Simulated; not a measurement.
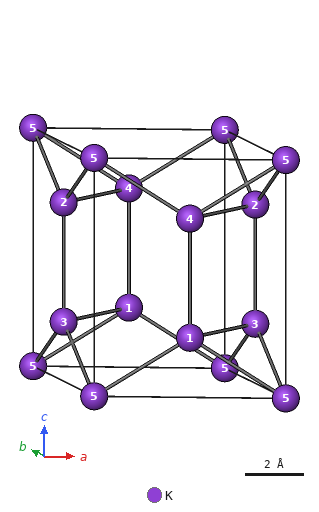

This is the input geometry for a relaxation of a crystal of K (built on the database_65 type). The picture is a ball-and-stick view of the cell of the calculation, seen slightly off an axis.

Case: structure reported for this formula (Cmmm, No. 65).

Theory: DFT PBE, scalar-relativistic, plane waves, PAW.

Input file:
```yaml
crystal:
  lattice:
    - [3.701, -5.524, 0.0]
    - [3.701, 5.524, 0.0]
    - [0.0, 0.0, 8.367]
  atoms:
    - { symbol: K, position: [0.5, 0.0, 0.25] }
    - { symbol: K, position: [0.0, 0.5, 0.75] }
    - { symbol: K, position: [0.0, 0.5, 0.25] }
    - { symbol: K, position: [0.5, 0.0, 0.75] }
    - { symbol: K, position: [0.0, 0.0, 0.0] }
basis:
  ecutwfc: 420
kpoints:
  mp_grid: { grid: [6, 6, 6] }
hamiltonian:
  xc: pbe
scf:
  occupations: { method: gaussian, width: 0.1 }
output:
  forces: true
  stress: true
  eigenvalues: true
relax:
  adjacent_minimum: "off"
  f_tol: 0.01
  max_steps: 80
  cell: { stress_tol: 0.05 }
```

What does the optimiser find from here?

After 16 accepted moves (18 points after the start) the energy has fallen by 169 meV per atom. Largest force component: 0.24 eV/Å at the start, 0.00097 eV/Å at the end. The pressure goes from 1.40 to 0.00 GPa. The SCF was repeated twice at an unchanged geometry on a basis and grid sized afresh for the cell, which shifted the energy by 7.5 meV per atom at most. The largest moves relative to the cell, 0.68 Å, are those of K1, K2, K3 and K4. K2 goes along −c. Cell: a = b 6.649 → 6.087 Å (−8.5 %), c 8.367 → 11.409 Å (+36.4 %), γ 112.4° → 90.0°. Volume +23.5 %. Some distances before and after: K1–K3 5.524 → 4.304 Å, K1–K5 3.928 → 4.666 Å, K1–K3 (another image) 3.701 → 4.304 Å, K1–K4 4.184 → 4.336 Å. New near contacts form: K1–K3 (5.52 → 4.30 Å), K2–K4 (5.52 → 4.30 Å). The space group (tolerance 0.01 Å) goes from Cmmm (No. 65) to P4/mmm (No. 123).

The end point in the same view:

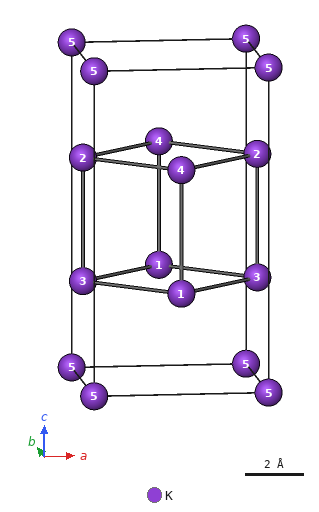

The PBE cell relaxation behind this (5 atoms in its input) took 5.8 min on one thread (processor not recorded). The program was a development build.
